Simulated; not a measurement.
## PtS₂: a changed input and its effect

System: PtS₂ (slab, 3 atoms in the cell).
Method of the first run: DFT PBE+D3(BJ), scalar-relativistic, plane waves, PAW, PAW set soft_1, no spin polarisation.

The structure derives from an entry of the Crystallography Open Database. Text and figures count atoms from 1; the logs count them from 0 in places.

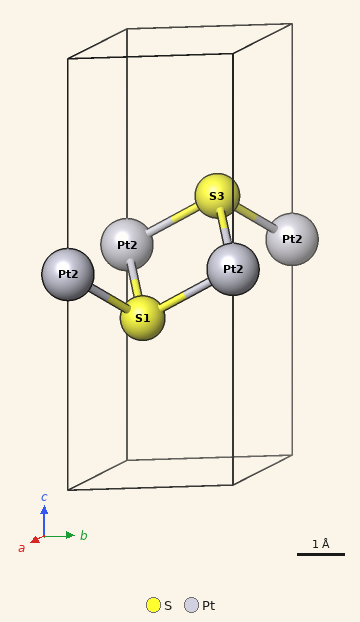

The starting structure (ball-and-stick view of the cell of the calculation, with the vacuum cut short, seen slightly off an axis; atoms are numbered from 1 in the order of the input). An atom can appear more than once, as a periodic image. Near neighbours in the periodic cell (some may lie outside the picture): S has 3 Pt at 2.39 Å; Pt has 6 S at 2.39 Å.

**The input, the first run**
```yaml
crystal:
  lattice:
    - [3.5832742408, 0.0, 0.0]
    - [-1.7916371204, 3.1032065212, 0.0]
    - [0.0, 0.0, 30.8258735486]
  atoms:
    - { symbol: S, position: [0.6666666667, 0.3333333333, 0.4608618265] }
    - { symbol: Pt, position: [0.0, 0.0, 0.5] }
    - { symbol: S, position: [0.3333333333, 0.6666666667, 0.5391381735] }
  periodic: [true, true, false]
basis:
  ecutwfc: 420
kpoints:
  mp_grid: { grid: [9, 9, 1] }
hamiltonian:
  xc: pbe
  pseudopotentials: { kind: paw, paw: { folder: soft_1 } }
  dispersion: d3bj
scf:
  occupations: { method: gaussian, width: 0.02 }
output:
  forces: true
  stress: true
  eigenvalues: true
  write_density: true
  write_potential: true
  elf: true
  volumetric_format: npy
relax:
  adjacent_minimum: "off"
  f_tol: 0.005
  max_steps: 80
  cell: { stress_2d_tol: 0.02 }
```

Launched with:
```bash
dft run input.yaml --threads 1 --pin off --max-ram 3072MiB --backend cpu --events-out ev --progress --plain --runs-dir out
```

Hardware: 1 thread of Arm Neoverse V2, 24 GiB of memory available, shared host.

**Output, shortened to warnings, some set-up lines, iterations and results (the first run)**
```
WARN: The output density's exchange-correlation potential varies sharply where the density is thin. Do not read a vacuum level from v_tot or v_xc, or from such a field of the output density. On a cell that repeats whose density bears no net charge and no dipole along the vacuum's axis use v_es (v_loc + v_h of the components); under efield.dipole_correction with no amplitude use v_es + v_field, …
Basis set: ecut = 420 eV, 6601 PW (Γ), exchange–correlation on 48×48×432 points (8 copies of the dense FFT grid, shifted against one another)
Symmetry: 12 space group operations
k-points: 12 of 81
Initial density: superposition of atomic densities (neutral atoms: chi_scale 0, normalization atom)
[...]
SCF iter   1: F=—  HF=-14332.099705 eV  |F-HF|=—  |Δ(HF+E_count)|=         —  Δρ=4.12e-2  dr2=7.17e0  ethr=3.10e-3  ⟨swp⟩=17.6  Hψ=2378  notcnv=0
SCF iter   2: F=—  HF=-14333.270888 eV  |F-HF|=—  |Δ(HF+E_count)|=    1.17e0  Δρ=4.21e-2  dr2=1.22e1  ethr=3.10e-3  ⟨swp⟩=5.7  Hψ=911  notcnv=0
SCF iter   3: F=—  HF=-14330.860193 eV  |F-HF|=—  |Δ(HF+E_count)|=    2.41e0  Δρ=1.22e-2  dr2=6.16e-1  ethr=3.10e-3  ⟨swp⟩=4.5  Hψ=771  notcnv=0
SCF iter   4: F=—  HF=-14330.766960 eV  |F-HF|=—  |Δ(HF+E_count)|=   9.32e-2  Δρ=3.67e-3  dr2=6.61e-2  ethr=2.05e-3  ⟨swp⟩=4.0  Hψ=595  notcnv=0
SCF iter   5: F=—  HF=-14330.753918 eV  |F-HF|=—  |Δ(HF+E_count)|=   1.30e-2  Δρ=1.07e-3  dr2=6.98e-3  ethr=2.20e-4  ⟨swp⟩=4.4  Hψ=558  notcnv=0  defer=1
[... 33 lines ...]
SCF iter   5: F=—  HF=-14330.764659 eV  |F-HF|=—  |Δ(HF+E_count)|=   1.37e-9  Δρ=4.35e-7  dr2=2.09e-10  ethr=2.66e-11  ⟨swp⟩=3.2  Hψ=405  notcnv=0
SCF iter   6: F=—  HF=-14330.764659 eV  |F-HF|=—  |Δ(HF+E_count)|=  2.76e-10  Δρ=1.40e-7  dr2=1.90e-11  ethr=1.00e-12  ⟨swp⟩=4.0  Hψ=549  notcnv=0
SCF iter   7: F=-14330.764659 eV  HF=-14330.764659 eV  |F-HF|=3.82e-11  |Δ(HF+E_count)|=  4.18e-11  Δρ=2.16e-8  dr2=3.81e-13  ethr=1.00e-12  ⟨swp⟩=12.5  Hψ=1663  notcnv=0
SCF 5 converged in 7 iterations: F = -14330.764659 eV  dr2 = 3.81e-13
relax step   5: F+E_penalty+E_count = -14330.76465926 eV  Δ(F+E_penalty+E_count) = +3.666e-4 eV  max|allowed force component| = 4.667e-4 eV/Å  Δτ_max = 0.0000 Å  P = +0.000 …
basis re-selected at this cell: Δ(F+E_penalty+E_count) = +3.666e-4 eV, ΔP = -0.000 N/m vs the last step (what re-selecting the basis moved, of the pressure what is left beyond the Pulay correction that the steps carried, after the strain that the cell walked since its last selection, with what the …
[...]
```

The input of the second run differs as follows (lines with − go, lines with + come):
```diff
-  ecutwfc: 420
+  ecutrho_ratio: 8
-  mp_grid: { grid: [9, 9, 1] }
+  mp_grid: { grid: [3, 3, 1] }
-  write_density: true
-  write_potential: true
-  elf: true
-  volumetric_format: npy
```

How does the second run compare with the first run?

The free energy of the second run is 25.6 meV per atom lower, the joint effect of these numerical settings. The gap on the mesh goes from 1.84 to 2.43 eV. The SCF takes 29 iterations over all geometry steps against 33. The irreducible k-points go from 12 to 3. On the same kind of shared host the second run took about 0.38 times as long.

**Output, shortened to warnings, some set-up lines, iterations and results (the second run)**
```
Basis set: ecut = 420 eV, 6601 PW (Γ), exchange–correlation on 72×72×600 points (8 copies of the dense FFT grid, shifted against one another)
Symmetry: 12 space group operations
k-points: 3 of 9
Initial density: superposition of atomic densities (neutral atoms: chi_scale 0, normalization atom)
[...]
SCF iter   1: F=—  HF=-14332.132668 eV  |F-HF|=—  |Δ(HF+E_count)|=         —  Δρ=4.07e-2  dr2=6.89e0  ethr=3.10e-3  ⟨swp⟩=17.0  Hψ=560  notcnv=0
SCF iter   2: F=—  HF=-14333.250747 eV  |F-HF|=—  |Δ(HF+E_count)|=    1.12e0  Δρ=4.14e-2  dr2=1.18e1  ethr=3.10e-3  ⟨swp⟩=6.0  Hψ=230  notcnv=0
SCF iter   3: F=—  HF=-14330.935433 eV  |F-HF|=—  |Δ(HF+E_count)|=    2.32e0  Δρ=1.20e-2  dr2=6.05e-1  ethr=3.10e-3  ⟨swp⟩=5.0  Hψ=208  notcnv=0
SCF iter   4: F=—  HF=-14330.848251 eV  |F-HF|=—  |Δ(HF+E_count)|=   8.72e-2  Δρ=3.98e-3  dr2=7.52e-2  ethr=2.02e-3  ⟨swp⟩=4.0  Hψ=147  notcnv=0
SCF iter   5: F=—  HF=-14330.833080 eV  |F-HF|=—  |Δ(HF+E_count)|=   1.52e-2  Δρ=1.13e-3  dr2=7.12e-3  ethr=2.51e-4  ⟨swp⟩=4.3  Hψ=136  notcnv=0
[... 27 lines ...]
SCF iter   5: F=—  HF=-14330.841408 eV  |F-HF|=—  |Δ(HF+E_count)|=   1.66e-9  Δρ=4.57e-7  dr2=2.12e-10  ethr=8.83e-12  ⟨swp⟩=4.3  Hψ=146  notcnv=0
SCF iter   6: F=—  HF=-14330.841408 eV  |F-HF|=—  |Δ(HF+E_count)|=  2.53e-10  Δρ=1.25e-7  dr2=2.28e-11  ethr=1.00e-12  ⟨swp⟩=3.3  Hψ=115  notcnv=0
SCF iter   7: F=-14330.841408 eV  HF=-14330.841408 eV  |F-HF|=3.64e-12  |Δ(HF+E_count)|=    0.00e0  Δρ=1.33e-8  dr2=3.22e-13  ethr=1.00e-12  ⟨swp⟩=10.7  Hψ=438  notcnv=0
SCF 4 converged in 7 iterations: F = -14330.841408 eV  dr2 = 3.22e-13
relax step   4: F+E_penalty+E_count = -14330.84140801 eV  Δ(F+E_penalty+E_count) = +3.066e-4 eV  max|allowed force component| = 2.105e-3 eV/Å  Δτ_max = 0.0000 Å  P = +0.014 …
basis re-selected at this cell: Δ(F+E_penalty+E_count) = +3.066e-4 eV, ΔP = -0.001 N/m vs the last step (what re-selecting the basis moved, of the pressure what is left beyond the Pulay correction that the steps carried, after the strain that the cell walked since its last selection, with what the …
SCF converged after 7 iterations
Free energy (F): -14330.841408 eV
Harris-Foulkes:  -14330.841408 eV  (|F-HF|=3.64e-12)
Internal energy: -14330.841408 eV  (E = F + TS)
E sigma→0 (E₀):  -14330.841408 eV
Fermi energy:    -5.280679 eV
--- Per-component energies (eV) ---
  E_band       = -804.671961
  E_kinetic    = 805.305929
  E_local      = -52079.167120  (includes V_loc(G=0)·N_el)
  E_nonlocal   = 271.841534
  E_hartree    = 25484.709653
  E_xc         = -409.305813
  E_vxc        = -435.697262  (∫ρ·V_xc dr)
  E_paw        = -10700.388958  (= ΣΔE_a)
  E_vpaw       = -336.374382  (= ΣTr[D̂ρ^β])
  E_aug_tail   = -0.000019  (compensation charges beyond the density's cutoff)
  E_ewald      = 22296.989972
  E_disp       = -0.826587  (pairwise vdW)
  E_smearing   = -0.000000  (= −TS)
  E_closure    = -0.000000  (closes the sum)
  Σ components = -14330.841408   (vs F -14330.841408, Δ=0.00e0)
--- Forces (eV/Å), atoms counted from 1 ---
  atom   1  S      0.00000000     0.00000000    -0.00210490
  atom   2  Pt     0.00000000     0.00000000     0.00000000
  atom   3  S      0.00000000    -0.00000000     0.00210490
  max |Σ_I F_I| component: 9.25e-18 eV/Å
--- 2D stress c σ (N/m, compression-positive) ---
        0.013774      -0.000000       0.000000
       -0.000000       0.013774       0.000000
        0.000000       0.000000       0.000000
  P = ½ c Tr σ = 0.0138 N/m
--- Relaxed structure (3 steps of the walk, 3 accepted, 1 SCFs on fresh bases) ---
  F+E_penalty+E_count = -14330.84140801 eV   max|allowed force component| = 2.105e-3 eV/Å   (the final SCF, on the basis selected at the relaxed cell)
  cell:  # Å, volume = 335.5057 Å³
    - [3.5450874193717126, -7.888755217026733e-34, -3.2821653326697954e-81]
    - [-1.7725437096858563, 3.070135763812521, -6.140632130155916e-81]
    - [-2.823552056368825e-80, -7.730009416609738e-80, 30.8258735486]
  atoms:
    - { symbol: S, position: [0.6666666666666665, 0.3333333333333333, 0.45992016004878855] }
[...]
```

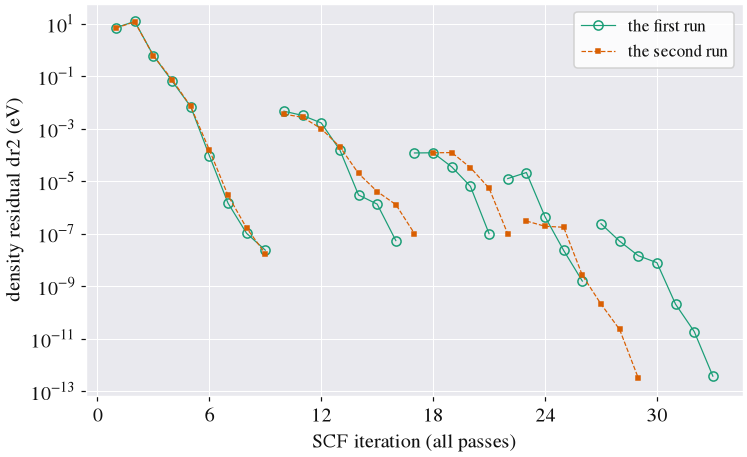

Convergence of the two runs: density residual dr2 against the SCF iteration. A break in a curve parts two SCF passes. The first run takes 33 iterations in all, and the second run takes 29.

**The two runs side by side**

| quantity | the first run | the second run |
| --- | --- | --- |
| outcome | converged | converged |
| free energy per atom (eV) | −4776.9216 | −4776.9471 |
| gap on the mesh (eV) | 1.84 | 2.43 |
| work function (eV) | 5.46 | – |
| largest force (eV/Å) | 0.000 | 0.002 |
| SCF iterations | 33 | 29 |
| irreducible k-points | 12 | 3 |
| wall time (shared host) | 36 s | 14 s |

For both runs: Spin–orbit coupling is left out, which matters for Pt. For the first run: Warnings: the exchange-correlation potential is rough where the density is thin. For the second run: These settings are looser than, or depart from, a standard set-up, so the numbers are not reference values for this system. The mesh needn't hold the band edges, so the true gap of this method can differ.
